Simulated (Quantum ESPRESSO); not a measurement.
# Run report: WN$_{2}$, single-point calculation

System: WN$_{2}$ (R-3m, 3 atoms in the cell).
Method: Kohn-Sham DFT of a periodic cell, LDA, JTH 2.0 LDA, no spin polarisation (Quantum ESPRESSO 7.5).

The structure derives from an entry of the Crystallography Open Database.

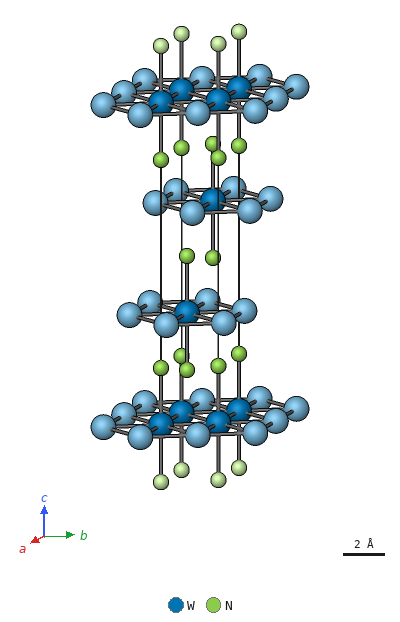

**Figure 1.** The structure (ball-and-stick view of the cell 3 times as large as that of the calculation, set on its symmetry axes, seen slightly off an axis; neighbours outside the cell are drawn fainter).

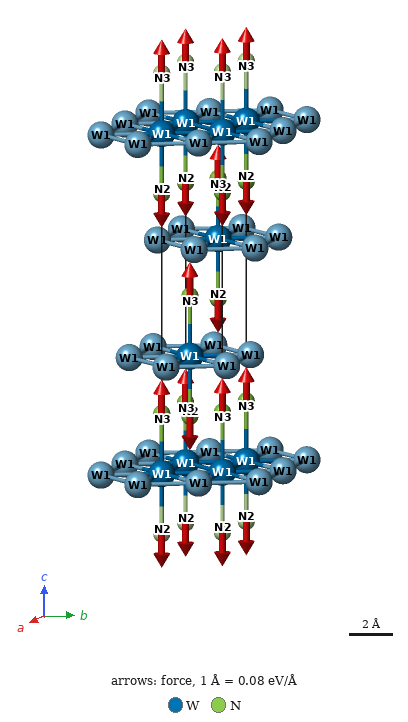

**Figure 2.** Forces on the atoms as red arrows (ball-and-stick view of the cell 3 times as large as that of the calculation, set on its symmetry axes, seen slightly off an axis; neighbours outside the cell are drawn fainter; atoms are numbered from 1 in the order of the input). The largest act on N2, N3 (0.13 eV/Å). The geometry is not a stationary point of this energy.

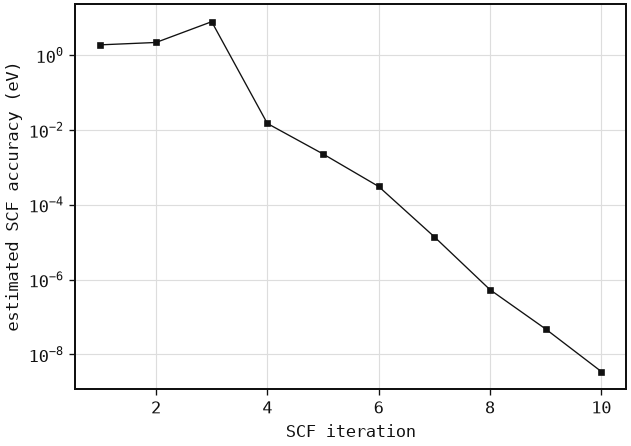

**Figure 3.** Convergence of the self-consistent field: estimated SCF accuracy against the iteration. The field takes 10 iterations in all.

The input that produced these results follows, with the program's output.

Input file
```
&CONTROL
  calculation = 'scf'
  prefix = 'pwscf'
  outdir = './tmp'
  pseudo_dir = './pseudo'
  tprnfor = .true.
  tstress = .true.
  disk_io = 'nowf'
/
&SYSTEM
  ibrav = 0
  nat = 3
  ntyp = 2
  ecutwfc = 40
  ecutrho = 240
  nbnd = 19
  occupations = 'smearing'
  smearing = 'mv'
  degauss = 0.00999582
/
&ELECTRONS
  conv_thr = 6d-10
  electron_maxstep = 120
  mixing_beta = 0.5
/
ATOMIC_SPECIES
W    183.8400 W.LDA_PW-JTH.UPF
N     14.0070 N.LDA_PW-JTH.UPF
CELL_PARAMETERS angstrom
   1.4450000000    0.8342711390    5.4666666667
  -1.4450000000    0.8342711390    5.4666666667
   0.0000000000   -1.6685422780    5.4666666667
ATOMIC_POSITIONS crystal
W      0.0000000000    0.0000000000    0.0000000000
N      0.8230000000    0.8230000000    0.8230000000
N      0.1770000000    0.1770000000    0.1770000000
K_POINTS automatic
10 10 10 0 0 0
```

Run as:
```bash
OMP_NUM_THREADS=1 pw.x -in pw.in > pw.out
```

Log
```
This program is part of the open-source Quantum ESPRESSO suite
     for quantum simulation of materials; please cite
         "P. Giannozzi et al., J. Phys.:Condens. Matter 21 395502 (2009);
         "P. Giannozzi et al., J. Phys.:Condens. Matter 29 465901 (2017);
         "P. Giannozzi et al., J. Chem. Phys. 152 154105 (2020);
          URL
     in publications or presentations arising from this work. More details at

     file W.LDA_PW-JTH.UPF: wavefunction(s)  5S 6S 5P 6P 5D 0D renormalized
     file N.LDA_PW-JTH.UPF: wavefunction(s)  0S 0P renormalized
     Message from routine setup:
     using ibrav=0 with symmetry is DISCOURAGED, use correct ibrav instead

     G-vector sticks info
     --------------------
     sticks:   dense  smooth     PW     G-vecs:    dense   smooth      PW
     Sum        1095     717    251                16821     9017    1939

     Using Slab Decomposition

     bravais-lattice index     =            0
     lattice parameter (alat)  =      10.8010  a.u.
     unit-cell volume          =     266.8367 (a.u.)^3
     number of atoms/cell      =            3
     number of atomic types    =            2
     number of electrons       =        24.00
     number of Kohn-Sham states=           19
     kinetic-energy cutoff     =      40.0000  Ry
     charge density cutoff     =     240.0000  Ry
     scf convergence threshold =      6.0E-10
     mixing beta               =       0.5000
     number of iterations used =            8  plain     mixing
     Exchange-correlation= SLA PW NOGX NOGC
                           (   1   4   0   0   0   0   0)

     celldm(1)=  10.800984  celldm(2)=   0.000000  celldm(3)=   0.000000
     celldm(4)=   0.000000  celldm(5)=   0.000000  celldm(6)=   0.000000

     crystal axes: (cart. coord. in units of alat)
               a(1) = (   0.252815   0.145963   0.956441 )
               a(2) = (  -0.252815   0.145963   0.956441 )
               a(3) = (   0.000000  -0.291926   0.956441 )

     reciprocal axes: (cart. coord. in units 2 pi/alat)
               b(1) = (  1.977728  1.141842  0.348514 )
               b(2) = ( -1.977728  1.141842  0.348514 )
               b(3) = (  0.000000 -2.283684  0.348514 )

     PseudoPot. # 1 for W  read from file:
     W.LDA_PW-JTH.UPF
     Pseudo is Projector augmented-wave + core cor, Zval = 14.0
     Generated using ATOMPAW code
     Shape of augmentation charge: BESSEL
     Using radial grid of 1121 points,  6 beta functions with:
                l(1) =   0
                l(2) =   0
                l(3) =   1
                l(4) =   1
                l(5) =   2
                l(6) =   2
     Q(r) pseudized with 0 coefficients

     PseudoPot. # 2 for N  read from file:
     N.LDA_PW-JTH.UPF
     Pseudo is Projector augmented-wave + core cor, Zval =  5.0
     Generated using ATOMPAW code
     Shape of augmentation charge: SINC**2
     Using radial grid of  933 points,  4 beta functions with:
                l(1) =   0
                l(2) =   0
                l(3) =   1
                l(4) =   1
     Q(r) pseudized with 0 coefficients

     atomic species   valence    mass     pseudopotential
     W                14.00   183.84000     W ( 1.00)
     N                 5.00    14.00700     N ( 1.00)

     12 Sym. Ops., with inversion, found

   Cartesian axes

     site n.     atom                  positions (alat units)
         1        W      tau(   1) = (   0.0000000   0.0000000   0.0000000  )
         2        N      tau(   2) = (  -0.0000000  -0.0000000   2.3614526  )
         3        N      tau(   3) = (  -0.0000000   0.0000000   0.5078701  )

     number of k points=   116  Marzari-Vanderbilt smearing, width (Ry)=  0.0100

     Number of k-points >= 100: set verbosity='high' to print them.

     Dense  grid:    16821 G-vectors     FFT dimensions: (  54,  54,  54)

     Smooth grid:     9017 G-vectors     FFT dimensions: (  45,  45,  45)

     Check: negative core charge=   -0.000023

     Initial potential from superposition of free atoms

     starting charge      23.9995, renormalised to      24.0000
     Starting wfcs are   34 randomized atomic wfcs

     Self-consistent Calculation

     iteration #  1     ecut=    40.00 Ry     beta= 0.50
     Davidson diagonalization with overlap
     ethr =  1.00E-02,  avg # of iterations =  2.1

     Threshold (ethr) on eigenvalues was too large:
     Diagonalizing with lowered threshold

     Davidson diagonalization with overlap
     ethr =  5.94E-04,  avg # of iterations =  1.1

     total energy              =    -795.71968053 Ry
     estimated scf accuracy    <       0.14196717 Ry

     iteration #  2     ecut=    40.00 Ry     beta= 0.50
     Davidson diagonalization with overlap
     ethr =  5.92E-04,  avg # of iterations =  2.0

     total energy              =    -795.68942897 Ry
     estimated scf accuracy    <       0.16416632 Ry

     iteration #  3     ecut=    40.00 Ry     beta= 0.50
     Davidson diagonalization with overlap
     ethr =  5.92E-04,  avg # of iterations =  1.7

     total energy              =    -795.70072877 Ry
     estimated scf accuracy    <       0.58044902 Ry

     iteration #  4     ecut=    40.00 Ry     beta= 0.50
     Davidson diagonalization with overlap
     ethr =  5.92E-04,  avg # of iterations =  1.0

     total energy              =    -795.74058879 Ry
     estimated scf accuracy    <       0.00109576 Ry

     iteration #  5     ecut=    40.00 Ry     beta= 0.50
     Davidson diagonalization with overlap
     ethr =  4.57E-06,  avg # of iterations =  3.1

     total energy              =    -795.74079078 Ry
     estimated scf accuracy    <       0.00017225 Ry

     iteration #  6     ecut=    40.00 Ry     beta= 0.50
     Davidson diagonalization with overlap
     ethr =  7.18E-07,  avg # of iterations =  1.0

     total energy              =    -795.74079561 Ry
     estimated scf accuracy    <       0.00002273 Ry

     iteration #  7     ecut=    40.00 Ry     beta= 0.50
     Davidson diagonalization with overlap
     ethr =  9.47E-08,  avg # of iterations =  1.2

     total energy              =    -795.74079743 Ry
     estimated scf accuracy    <       0.00000102 Ry

     iteration #  8     ecut=    40.00 Ry     beta= 0.50
     Davidson diagonalization with overlap
     ethr =  4.23E-09,  avg # of iterations =  1.8

     total energy              =    -795.74079755 Ry
     estimated scf accuracy    <       0.00000004 Ry

     iteration #  9     ecut=    40.00 Ry     beta= 0.50
     Davidson diagonalization with overlap
     ethr =  1.48E-10,  avg # of iterations =  2.0

     total energy              =    -795.74079756 Ry
     estimated scf accuracy    <          3.5E-09 Ry

     iteration # 10     ecut=    40.00 Ry     beta= 0.50
     Davidson diagonalization with overlap
     ethr =  1.48E-11,  avg # of iterations =  2.0

     End of self-consistent calculation

     Number of k-points >= 100: set verbosity='high' to print the bands.

     the Fermi energy is    11.0945 ev

!    total energy              =    -795.74079756 Ry
     total all-electron energy =      -795.740798 Ry
     estimated scf accuracy    <          2.6E-10 Ry
     smearing contrib. (-TS)   =       0.00025600 Ry
     internal energy E=F+TS    =    -795.74105356 Ry

     The total energy is F=E-TS. E is the sum of the following terms:
     one-electron contribution =     -33.72781277 Ry
     hartree contribution      =      33.99124593 Ry
     xc contribution           =     -38.42635515 Ry
     ewald contribution        =    -138.87454533 Ry
     one-center paw contrib.   =    -618.70358624 Ry

     convergence has been achieved in  10 iterations

     Forces acting on atoms (cartesian axes, Ry/au):

     atom    1 type  1   force =     0.00000000    0.00000000    0.00000000
     atom    2 type  2   force =    -0.00000000    0.00000000   -0.00509861
     atom    3 type  2   force =     0.00000000   -0.00000000    0.00509861

     Total force =     0.007211     Total SCF correction =     0.000022

     Computing stress (Cartesian axis) and pressure

          total   stress  (Ry/bohr**3)                   (kbar)     P=     -329.93
  -0.00241421   0.00000000  -0.00000000         -355.14        0.00       -0.00
   0.00000000  -0.00241421   0.00000000            0.00     -355.14        0.00
  -0.00000000  -0.00000000  -0.00189995           -0.00       -0.00     -279.49

=------------------------------------------------------------------------------=
   JOB DONE.
=------------------------------------------------------------------------------=
```

Summary

- outcome: converged
- space group (tolerance 0.01 Å): R-3m (166)
- electrons treated: 24
- free energy: −10826.6051 eV
- Fermi energy: 11.095 eV
- gap on the k-point mesh: none (metallic)
- pressure: −32.99 GPa
- largest force (length of the vector): 0.131 eV/Å
- hardware: 1 thread of Arm Neoverse V2, 24 GiB of memory available, shared host
- wall time: 1.8 min
- peak memory: 0.14 GiB

Notes

Spin–orbit coupling is left out, which matters for W. The cell is under a tension of 33 GPa at this level, so it is not at its volume of zero pressure.
